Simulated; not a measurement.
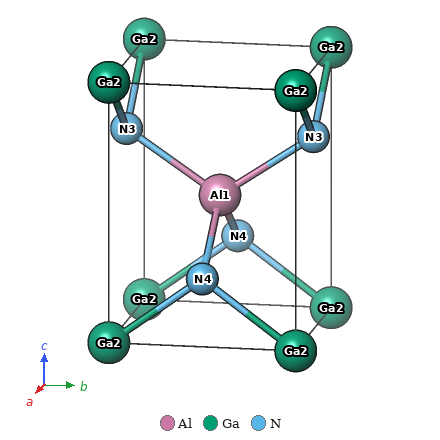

The system is AlGaN2 (P-4m2, No. 115; 4 atoms in the cell); the picture shows the reference structure. 
- The energy is mapped over two homogeneous strains (x along [1 0 0], y along [0 1 0], z along [0 0 1] of the conventional cell).
- First axis: equal engineering shear yz, xz and xy. Second axis: equal normal strain along x, y and z.
- Relaxed at each point: the atoms inside the fixed cell.
- The grid has 5 × 5 points.
- Points are written as (first, second).
- Energies: meV/atom, counted from the lowest grid point.
- Method: DFT PBEsol, scalar-relativistic, plane waves, PAW. Settings: cutoff 520 eV, k-mesh 8×8×6 in the order of the run's cell vectors, gaussian smearing 0.05 eV, no spin polarisation.

Its coordinates:

```
CELL_PARAMETERS angstrom
3.14267 0.00000 0.00000
0.00000 3.14267 0.00000
0.00000 0.00000 4.42284
ATOMIC_POSITIONS crystal
Al 0.50000 0.50000 0.50000
Ga 0.00000 0.00000 0.00000
N 0.50000 0.00000 0.73961
N 0.00000 0.50000 0.26039
```

The input of one point:

```yaml
crystal:
  lattice:
    - [3.1426653957, 0.0, 0.0]
    - [0.0, 3.1426653957, 0.0]
    - [0.0, 0.0, 4.4228354446]
  atoms:
    - { symbol: Al, position: [0.5, 0.5, 0.5] }
    - { symbol: Ga, position: [0.0, 0.0, 0.0] }
    - { symbol: "N", position: [0.5, 0.0, 0.7396108492] }
    - { symbol: "N", position: [0.0, 0.5, 0.2603891508] }
basis:
  ecutwfc: 520.0
kpoints:
  mp_grid: { grid: [8, 8, 6] }
hamiltonian:
  xc: pbesol
  pseudopotentials: { kind: paw, paw: { folder: soft_1 } }
scf:
  occupations: { method: gaussian, width: 0.05 }
output:
  forces: true
  stress: true
  eigenvalues: true
relax:
  adjacent_minimum: "off"
  f_tol: 0.01
  max_steps: 30
```

Range: equal engineering shear yz, xz and xy from −11.0 to 11.0 %; equal normal strain along x, y and z from −3.0 to 3.0 %.

> Predict the map.

The lowest grid point is at (0.0 %, 0.0 %). No other kind of well shows on this grid. The highest grid point, (−11.0 %, −3.0 %), lies 261 meV/atom above the lowest. Round the minimum the two coordinates are nearly uncoupled. The gap on the k-mesh is 2.8 eV at the lowest point and runs from 1.1 to 3.2 eV over the map.

```tsv
second ↓, first →	−11.0	−5.5	0.0	5.5	11.0
3.0	208	86	49	82	173
1.5	184	53	13	48	146
0.0	182	43	0	38	141
−1.5	206	59	14	53	161
−3.0	261	106	59	99	210
```

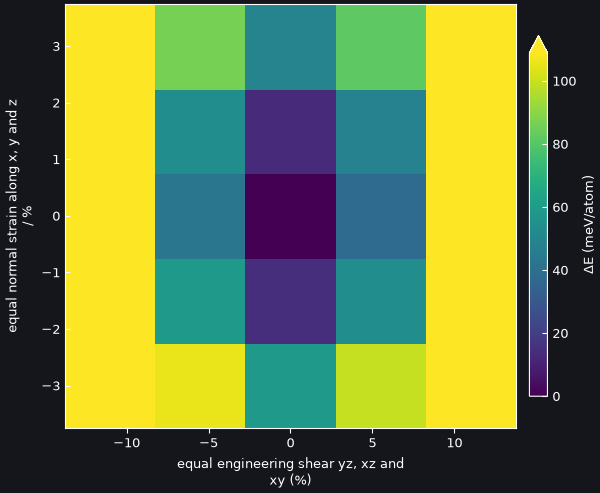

In the figure: one coloured cell a grid point, one colour for all values above the top of the scale.

Each point was launched as `dft run input.yaml --threads 1 --pin off --max-ram 2048MiB --backend cpu --events-out ev --progress --plain --runs-dir out`. The whole map (25 points run) took 19 min on 1 thread of Arm Neoverse V2, with other jobs on the host.
